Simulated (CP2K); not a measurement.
# A series of single points on AlP

System: AlP (F-43m, 2 atoms in the cell).
Method: Kohn-Sham DFT of a periodic cell, LDA, GTH-PADE with UZH-TZVP basis, no spin polarisation (CP2K 2026.2).

The 6 runs differ only in the geometry, by an even scaling of the cell at fixed fractional positions. The structure derives from an entry of the Crystallography Open Database.

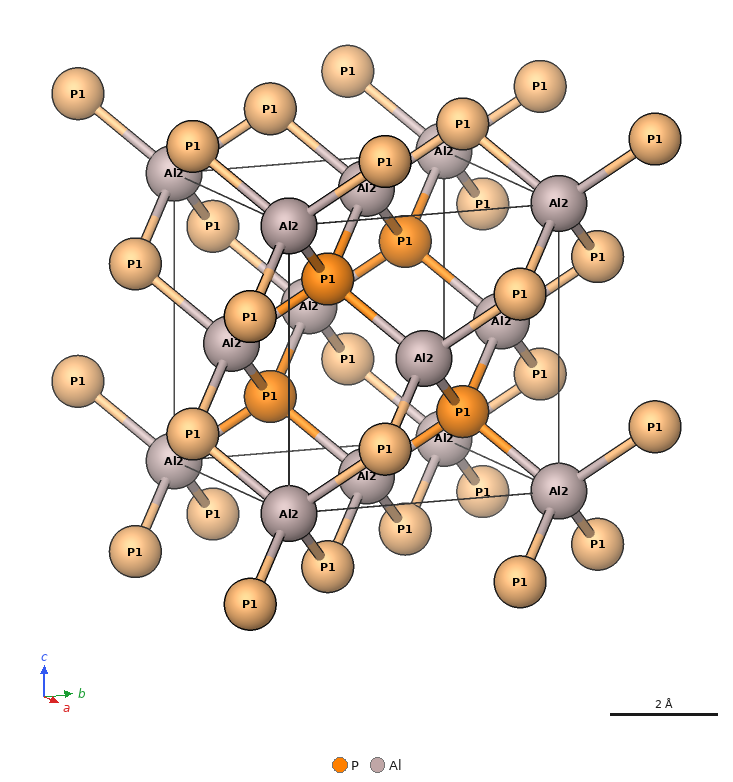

Figure 1. The structure of run 4 (ball-and-stick view of the cell 4 times as large as that of the calculation, set on its symmetry axes, seen slightly off an axis; neighbours outside the cell are drawn fainter; atoms are numbered from 1 in the order of the input).

## Input of run 4
```
&GLOBAL
  PROJECT alp_eos
  RUN_TYPE ENERGY_FORCE
  PRINT_LEVEL LOW
&END GLOBAL
&FORCE_EVAL
  METHOD QS
  STRESS_TENSOR ANALYTICAL
  &DFT
    BASIS_SET_FILE_NAME BASIS_MOLOPT_UZH
    POTENTIAL_FILE_NAME GTH_POTENTIALS
    WFN_RESTART_FILE_NAME previous-RESTART.kp
    &MGRID
      CUTOFF 450
      REL_CUTOFF 60
      NGRIDS 4
    &END MGRID
    &QS
      METHOD GPW
      EPS_DEFAULT 1.0E-10
    &END QS
    &KPOINTS
      SCHEME MONKHORST-PACK 8 8 8
      GAMMA_CENTERED T
      SYMMETRY T
      SYMMETRY_BACKEND SPGLIB
    &END KPOINTS
    &SCF
      SCF_GUESS RESTART
      EPS_SCF 1.0E-6
      MAX_SCF 100
      ADDED_MOS 10
      CHOLESKY OFF
      EPS_EIGVAL 1.0E-7
      &DIAGONALIZATION ON
        ALGORITHM STANDARD
      &END DIAGONALIZATION
      &MIXING ON
        METHOD BROYDEN_MIXING
        ALPHA 0.4
        BETA 1.5
        NBUFFER 8
      &END MIXING
      &SMEAR ON
        METHOD FERMI_DIRAC
        ELECTRONIC_TEMPERATURE [K] 1160.452
      &END SMEAR
    &END SCF
    &XC
      &XC_FUNCTIONAL
        &LDA_X
        &END LDA_X
        &LDA_C_PW
        &END LDA_C_PW
      &END XC_FUNCTIONAL
    &END XC
    &PRINT
      &KPOINTS ON
      &END KPOINTS
      &MULLIKEN ON
      &END MULLIKEN
      &MO ON
        ENERGIES T
        OCCUPATION_NUMBERS T
        &EACH
          QS_SCF 0
        &END EACH
        ADD_LAST NUMERIC
      &END MO
    &END PRINT
  &END DFT
  &SUBSYS
    &CELL
      ABC 3.8799658946 3.8799658947 3.8799658947
      ALPHA_BETA_GAMMA 60.0000000005 60.0000000011 60.0000000004
      PERIODIC XYZ
    &END CELL
    &COORD
      SCALED
      P   0.7500000000 0.7500000000 0.7500000000
      Al  0.0000000000 0.0000000000 0.0000000000
    &END COORD
    &KIND P
      BASIS_SET TZVP-MOLOPT-PBE-GTH-q5
      POTENTIAL GTH-PADE-q5
    &END KIND
    &KIND Al
      BASIS_SET TZVP-MOLOPT-PBE-GTH-q3
      POTENTIAL GTH-PADE-q3
    &END KIND
    &PRINT
      &ATOMIC_COORDINATES ON
      &END ATOMIC_COORDINATES
      &CELL ON
      &END CELL
    &END PRINT
  &END SUBSYS
  &PRINT
    &FORCES ON
    &END FORCES
    &STRESS_TENSOR ON
    &END STRESS_TENSOR
  &END PRINT
&END FORCE_EVAL
```

Command:
```bash
OMP_NUM_THREADS=1 cp2k.psmp -i alp_eos.inp -o alp_eos.out
```

Lattice vectors (Å) and fractional positions of run 4:
```
   3.879966    0.000000    0.000000
   1.939983    3.360149    0.000000
   1.939983    1.120050    3.167979
P   0.750000  0.750000  0.750000
Al  0.000000  0.000000  0.000000
```

Run 3 has the same physical settings and fractional positions; its lattice vectors (Å) are:
```
   3.828570    0.000000    0.000000
   1.914285    3.315639    0.000000
   1.914285    1.105213    3.126014
```

## Results, with one run withheld

```tsv
run	volume per atom (Å³)	free energy per atom, from the lowest run given (meV)	pressure (GPa)	gap on the mesh (eV)
1	19.031	9.04	4.67	1.39
2	19.436	0.00	2.52	1.44
3	19.841	?	?	?
4	20.651	2.05	−2.78	1.56
5	21.056	10.92	−4.22	1.59
6	21.461	23.25	−5.51	1.62
```

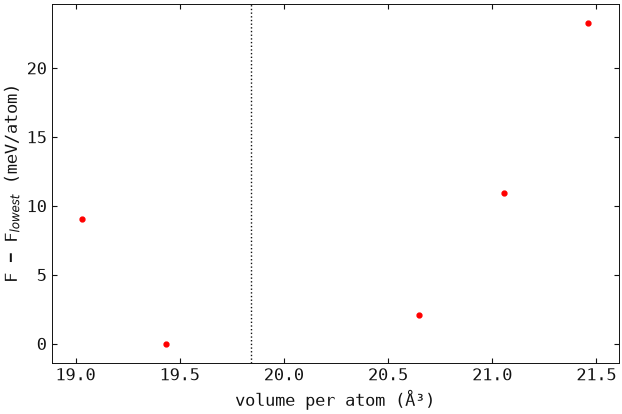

Figure 2. Free energy per atom of the runs given; the dotted line marks run 3.

Estimate the energy of run 3 from the others.

A cubic polynomial in V^(−2/3) (the Birch–Murnaghan form), fitted to the 5 runs given, misses them by under 0.01 meV per atom. With x = V^(−2/3) − 0.13442 Å⁻², it reads F = −2.6519 − 1949 x + 6.7065e+05 x² + 1.2649e+05 x³ (meV per atom). At run 3 it gives −3.85 meV per atom, and the run itself gives −3.85. The slope of the fit gives a pressure −dF/dV of 0.56 GPa there, and the run prints 0.57 GPa. The fit has its minimum at 19.967 Å³ per atom, where V d²F/dV² gives 88.4 GPa: the bulk modulus at this level, since symmetry fixes the shape and the positions. The gap on the mesh goes, without turning, from 1.39 eV in run 1 to 1.62 eV in run 6; run 3 has 1.48 eV. These are gaps of this functional on this mesh, which can miss the band edges; they aren't the measured gap.

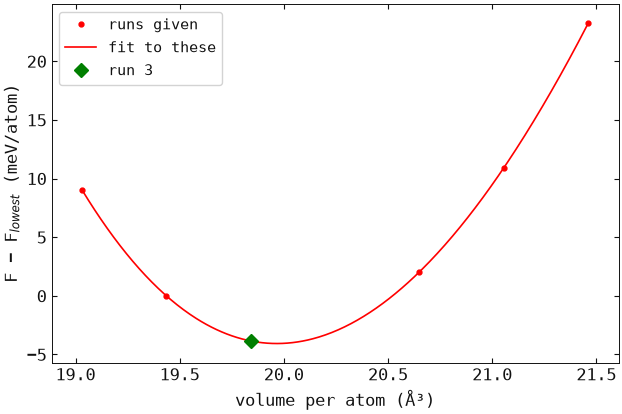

Figure 3. The fit and the withheld run.

## Some lines of the output (run 3)
```
[...]
 CELL| Volume [angstrom^3]:                                            39.682098
 CELL_REF| Volume [angstrom^3]:                                        39.682098
                        Smear method:                                FERMI_DIRAC
  Step     Update method      Time    Convergence         Total energy    Change
  Fermi energy:                                                 0.18092098397631
  Total energy:                                                -8.76283856167903
  Total energy (extrapolated to T->0):                         -8.76283810968914
 MO| E(Fermi):            0.180921 a.u.          4.923110 eV
```

Run times: 6 timed runs behind this (LDA single point; inputs of 2 atoms) took 21 to 24 s of wall time each (median 22 s), on one thread of Arm Neoverse V1. The hosts were shared with other jobs.
